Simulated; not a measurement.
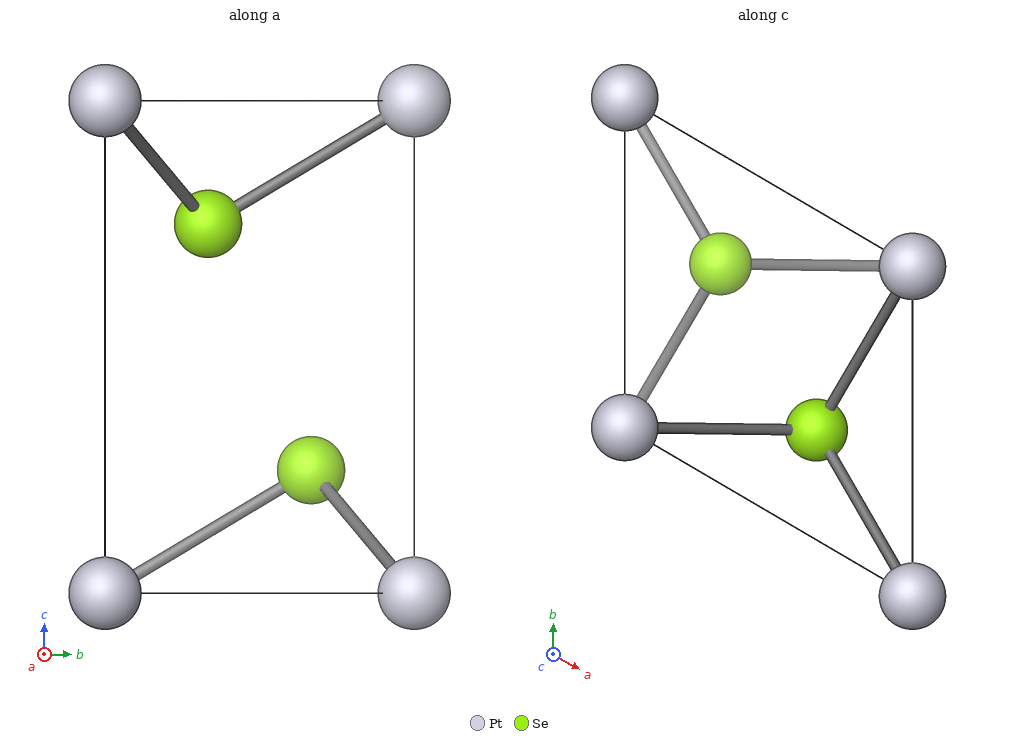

We look at a ball-and-stick model of the crystal along the a axis and along the c axis. The simulation cell is outlined; an atom on or near a face, edge or corner is repeated at each equivalent position.

Full input:
```yaml
crystal:
  lattice:
    - [3.7240006046, 0.0, 0.0]
    - [-1.8620003023, 3.1767029404, 0.0]
    - [0.0, 0.0, 5.062]
  atoms:
    - { symbol: Pt, position: [0.0, 0.0, 0.0] }
    - { symbol: Se, position: [0.3333333333, 0.6666666667, 0.25] }
    - { symbol: Se, position: [0.6666666667, 0.3333333333, 0.75] }
basis:
  ecutwfc: 420
kpoints:
  mp_grid: { grid: [12, 12, 10] }
hamiltonian:
  xc: pbesol
scf:
  occupations: { method: gaussian, width: 0.15 }
output:
  forces: true
  stress: true
  eigenvalues: true
```
Run as:
```sh
dft run input.yaml --threads 1 --pin off --max-ram 2560MiB --backend cpu --events-out ev --progress --plain --runs-dir out
```

Setup: DFT PBEsol, scalar-relativistic, plane waves, PAW; a cutoff energy of 420 eV, 12×12×10 k-points, Gaussian smearing of 0.15 eV, no spin polarisation.

How large a gap does the method give, if there is one?

Answer. No gap: in this calculation bands cross the Fermi level.

What pressure does the cell stand under at this volume?

Answer. The computed pressure is 4.6 GPa (compressed: it would expand). The stress isn't hydrostatic: its largest component is 6.7 GPa in size.

Provenance: a structure as deposited in the Crystallography Open Database. The cell was then strained or its atoms displaced on purpose. A calculation with the program used it as input.

At this level of theory the run's own cell isn't at rest (compressed, at 5 GPa), so its distances can differ from those at equilibrium, the more so the softer the solid.

Cost: the PBEsol single point behind this (3 atoms in its input) needed 24 s (wall time) on one thread of Intel Xeon at 2.7 GHz, with a peak memory of 0.74 GiB. The host was shared, and the program was a development build.
